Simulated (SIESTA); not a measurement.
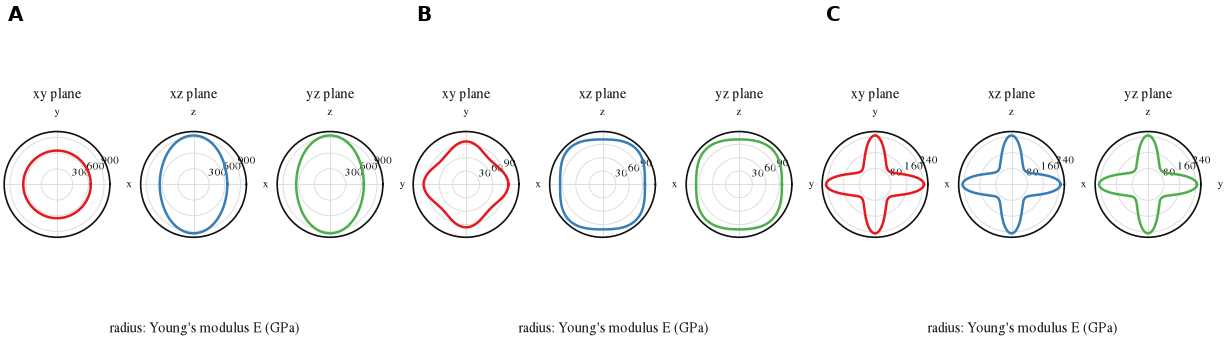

Each panel shows the Young's modulus as a function of direction in the xy, xz and yz planes for one of these solids: ScS, Fm-3m (No. 225), 17.2 Å³/atom; WC, P-6m2 (No. 187), 10.4 Å³/atom; ZnO, P6_3mc (No. 186), 11.8 Å³/atom.

Calculation (SIESTA 5.4.2): DFT in numerical atomic orbitals with pseudopotentials, no spin polarisation; elastic constants in Voigt order on the axes of the given cell. Level: PBEsol.

> Match the panels to the solids.

A is WC (E along x, y, z: 647, 648, 937 GPa); B is ZnO (E along x, y, z: 95.1, 96.2, 101 GPa); C is ScS (E along x, y, z: 246, 246, 246 GPa).

For ScS, limits of the calculation: short basis over semicore shells.

For WC, limits of the calculation: mulliken charges of long orbitals; short basis over semicore shells.

For ZnO, limits of the calculation: short basis over semicore shells; valence orbitals made in semicore potential.

Time and hardware: 3 timed runs behind this (PBEsol elastic-constant; inputs of 2 to 4 atoms) needed 5.8 to 19 min of wall time each, on one thread of Arm Neoverse V2. The hosts were shared with other jobs.
